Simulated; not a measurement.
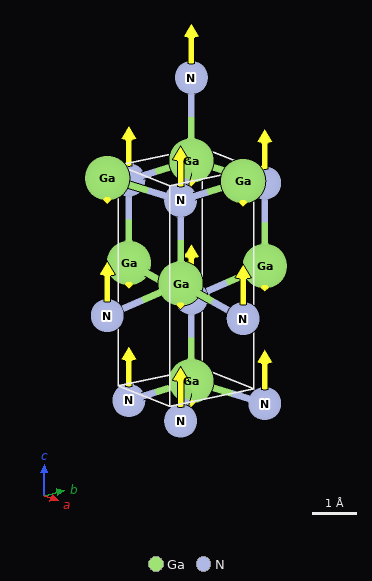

Lattice vibrations of a crystal of GaN, space group P6₃mc (No. 186), at the zone centre. The optical levels lie at 136 (×2), 327, 522, 545 (×2), 553 (×2), 678 cm⁻¹. One mode is drawn. The yellow arrows give the relative displacements of the atoms. A ball-and-stick model of the cell of the calculation, seen slightly off an axis.

The calculation used an electronic-structure code, DFT PBEsol, scalar-relativistic, plane waves, PAW. Settings: plane-wave cutoff 420 eV; k-point mesh 12 × 12 × 6; occupations gaussian; smearing width 0.05 eV; no spin polarisation.

Frequencies are those without the non-analytic (LO–TO) term.

**To which level does it belong?**

The level at 522 cm⁻¹. This is the A₁ mode, optical level 3 of 6, counted from below, infrared- and Raman-active by symmetry. The N sublattice moves against the Ga sublattice, along c; it stretches short Ga–N bonds (1.95 Å); the kinetic energy is shared as N 83 %, Ga 17 %.

Timing: the PBEsol phonon run behind this took 82 s of wall time on 2 threads of Intel Xeon at 2.7 GHz, with a peak memory of 0.59 GiB. The host was shared, so the time is rough. The program was a development build.
